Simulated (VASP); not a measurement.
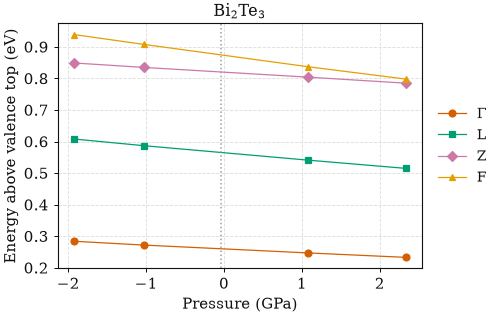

Lowest conduction level at each named k point, counted from the valence-band top at Γ. In reduced coordinates of the cell that was run, L is (0.5, 0, 0), Z is (0.5, 0.5, 0.5) and F is (0.5, 0.5, 0). One run is left out (dotted line).

System: Bi₂Te₃, space group R-3m, 5 atoms in the primitive cell. The cell is scaled at fixed shape and fractional positions. At 33.66 Å³/atom, a = 4.386 Å, c = 30.309 Å (hexagonal axes). VASP; PBE with D3(BJ) dispersion, VASP PAW PBE potentials, release 64 (Bi_d, Te), no spin polarisation, no spin-orbit coupling, 6×6×6 k mesh, 520 eV cutoff, Gaussian smearing of 0.02 eV.

| pressure | Γ (eV) | L (eV) | Z (eV) | F (eV) | volume (Å³/atom) |
| --- | --- | --- | --- | --- | --- |
| −1.9 GPa | 0.28 | 0.61 | 0.85 | 0.94 | 35.01 |
| −1.0 GPa | 0.27 | 0.59 | 0.84 | 0.91 | 34.34 |
| 1.1 GPa | 0.25 | 0.54 | 0.80 | 0.84 | 32.99 |
| 2.3 GPa | 0.23 | 0.52 | 0.79 | 0.80 | 32.32 |

What does the missing run, at 0.0 GPa, give?

Answer. Fits through the other points give 0.26 eV at Γ, 0.57 eV at L, 0.82 eV at Z and 0.88 eV at F (straight lines). The run itself gives 0.26, 0.56, 0.82 and 0.87 eV, within 0.01 eV of the estimates.

Which of these conduction levels is lowest, and does that change?

Answer. The lowest is the one at Γ, over the whole range, so among these points the gap stays direct.

Spin-orbit coupling is left out, which matters for Bi and Te and can close so small a gap. With spin-orbit coupling the bands at Γ invert, which makes this a topological insulator.

Cost: 5 timed runs behind this (PBE+D3(BJ) equation of state; inputs of 5 atoms) took 3.8 to 4 min of wall time each (median 3.9 min), on 2 MPI ranks of AMD EPYC 9R45 (Zen 5). Launch command: `mpirun -np 2 vasp_std > vasp.out`. The hosts were shared with other jobs.
